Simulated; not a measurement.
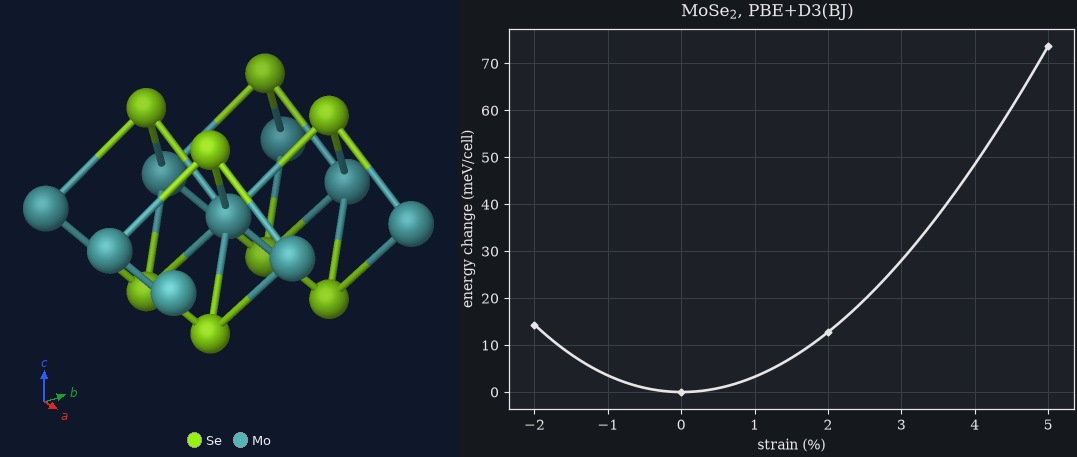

Plotted: energy change against strain for MoSe₂ (a slab or sheet, periodic in two directions). The slab (repeated in the plane, vacuum cut away) is drawn beside the plot.

Structure:
```yaml
crystal:
  lattice:
    - [3.28220, 0.00000, 0.00000]
    - [-1.64110, 2.84250, 0.00000]
    - [0.00000, 0.00000, 32.68320]
  atoms:
    - { symbol: Se, position: [0.33333, 0.66667, 0.44874] }
    - { symbol: Mo, position: [0.00000, 0.00000, 0.50000] }
    - { symbol: Se, position: [0.33333, 0.66667, 0.55124] }
```

Method: a free-standing sheet under strain in its plane, atoms relaxed at each strain, energy counts from the given unstrained cell, the sheet is isolated along c, plane waves with PAW datasets, Γ-centred k mesh. Level: PBE with D3(BJ), no spin polarisation.

wave cutoff 420 eV; k mesh 12×12×1; occupations Gaussian; smearing width 0.02 eV; boundary isolated; strain kind along x.

**Is the starting structure at a minimum along this coordinate?**

Yes: the energy rises on both sides of the starting structure, which is therefore a minimum along this path.

Keep in mind: structure snapped to symmetry; xc potential rough in thin density.

Wall-clock times with 3 atoms in the input: PBE+D3(BJ) cell relaxation, 6.3 s; PBE+D3(BJ) relaxation (3 runs), 9.2 to 11 s each. They ran on 4 threads of AMD EPYC 9R45 (Zen 5). The times give a sense of scale, and aren't a controlled comparison. The hosts were shared, so the times are rough. The program was a development build.
